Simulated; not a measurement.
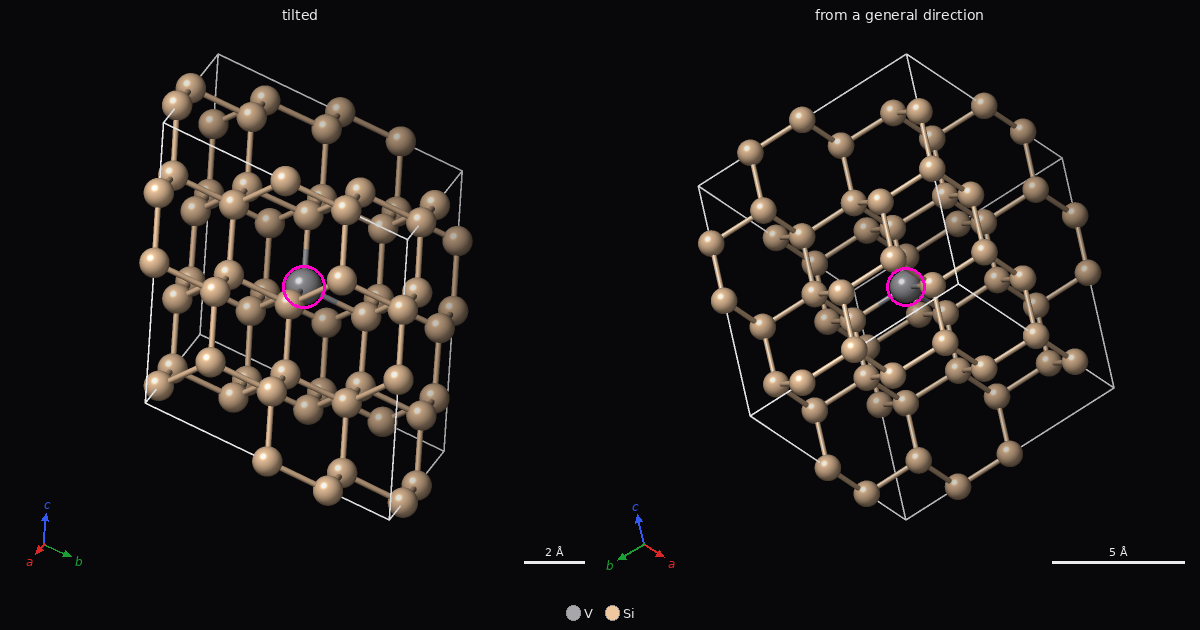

An orthographic ball-and-stick view of the structure, slightly off an axis and from a general direction. The parallelepiped is the supercell. The host is Si, in a cell of 32 sites, and the cell carries a charge of -1. A ring marks the defect's site.

**Spot the defect.**

Vanadium on a silicon site (a substitutional impurity). It is bonded to four Si in a tetrahedral arrangement at about 2.4 Å.

Method used: DFT PBEsol, scalar-relativistic, plane waves, PAW. It ran with plane waves to 420 eV, k-points on a 3×3×3 grid, Gaussian smearing of 0.02 eV, collinear spins.

**Is there a net moment in the defective cell?**

Yes, a net moment of 2.0 μB per cell in this solution.

The atoms were relaxed in the host's cell with the program, DFT PBEsol, scalar-relativistic, plane waves, PAW.

The PBEsol relaxation behind this (32 atoms in its input) needed 3.7 min of wall time on 4 threads of virtual AMD Turin (Zen 5), with a peak memory of 2.6 GiB. The machine was shared with other jobs. The program was a development build.
